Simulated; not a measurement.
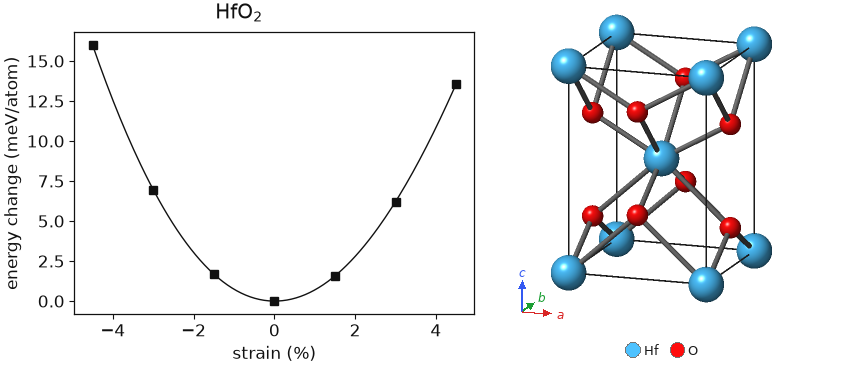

The picture above shows the energy change against strain for HfO₂, space group P4_2/nmc (No. 137). The cell is drawn beside the plot.

The given structure:
```xyz
6
Lattice="3.6043 0.0000 0.0000 0.0000 3.6043 0.0000 0.0000 0.0000 5.2640" Properties=species:S:1:pos:R:3 pbc="T T T"
Hf    1.8022    1.8022    2.6320
Hf    0.0000    0.0000    0.0000
O     0.0000    1.8022    3.6493
O     1.8022    0.0000    4.2467
O     1.8022    0.0000    1.6147
O     0.0000    1.8022    1.0173
```

Calculation: energy, stress and cell of a relaxed crystal along a series of strains, atoms and what the cell freedom names relaxed within the symmetry; stress is positive in compression; plane waves with PAW datasets, Γ-centred k mesh; energies extrapolated to zero smearing. Level: PBE, no spin polarisation.

```json
{"setting": "wave cutoff", "value": "420 eV"}
{"setting": "k mesh", "value": "6×6×4"}
{"setting": "occupations", "value": "Gaussian"}
{"setting": "smearing width", "value": "0.02 eV"}
{"setting": "strain kind", "value": "uniaxial along a"}
{"setting": "cell freedom", "value": "lengths b and c free, angles held"}
```

From this curve and the settings, what does the calculation give for the band gap, volume change and c/a at the same points?

The band gap stays open and runs from 4.511 eV at strain −4.5 % to 4.503 eV at 4.5 %, with its largest value, 4.670 eV, at 0.0 %. The volume change rises from −0.85 % at strain −4.5 % to 1.73 % at 4.5 %. The c/a falls from 1.5414 at strain −4.5 % to 1.3974 at 4.5 %.

```
strain (%)  band gap (eV)  volume change (%)     c/a
      -4.5          4.511              -0.85  1.5414
      -3.0          4.566              -0.67  1.5121
      -1.5          4.619              -0.38  1.4853
       0.0          4.670               0.00  1.4605
       1.5          4.612               0.49  1.4377
       3.0          4.554               1.06  1.4167
       4.5          4.503               1.73  1.3974
```

Wall-clock times with 6 atoms in the input: PBE single point, 5.1 s; PBE cell relaxation (6 runs), 66 to 93 s each. They ran on one thread of Arm Neoverse V2. Launch command: `dft run input.yaml --threads 1 --pin off --max-ram 2560MiB --backend cpu --events-out ev --progress --plain --runs-dir out`. Each time covers all that its run computed. The hosts were shared with other jobs. The program was a development build.
